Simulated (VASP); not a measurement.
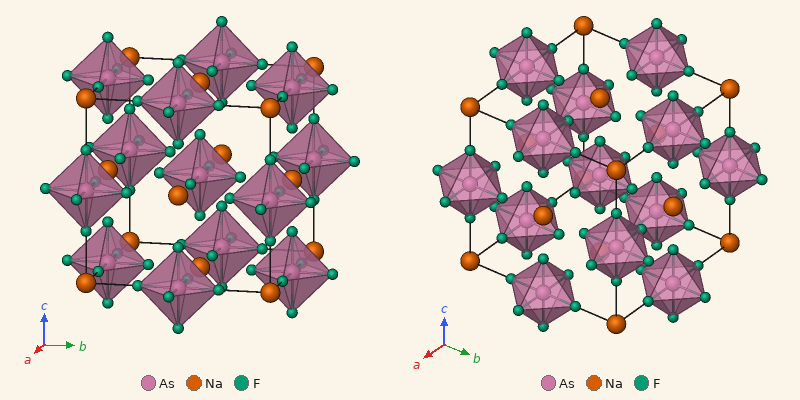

Polyhedra are drawn about As (bonds: As–F below 2 Å); other atoms are plain spheres. Two views of the same piece.

NaAsF6 (space group Fm-3m, No. 225). Coordinates: the geometry relaxed with VASP Kohn-Sham DFT of a periodic cell, r2SCAN with D4, VASP PAW PBE potentials, recommended (VASP 6.6.1).

> What figure surrounds each As atom, and how are these polyhedra linked?

As: AsF6 octahedron. The octahedra are isolated from each other. Their corner atoms also have Na as close neighbours (those links are not drawn).

Cost: the r2SCAN+D4 cell relaxation behind this (8 atoms in its input) took 17 min (wall time) on one MPI rank of Intel Xeon Platinum 8488C (Sapphire Rapids). The host was shared with other jobs.
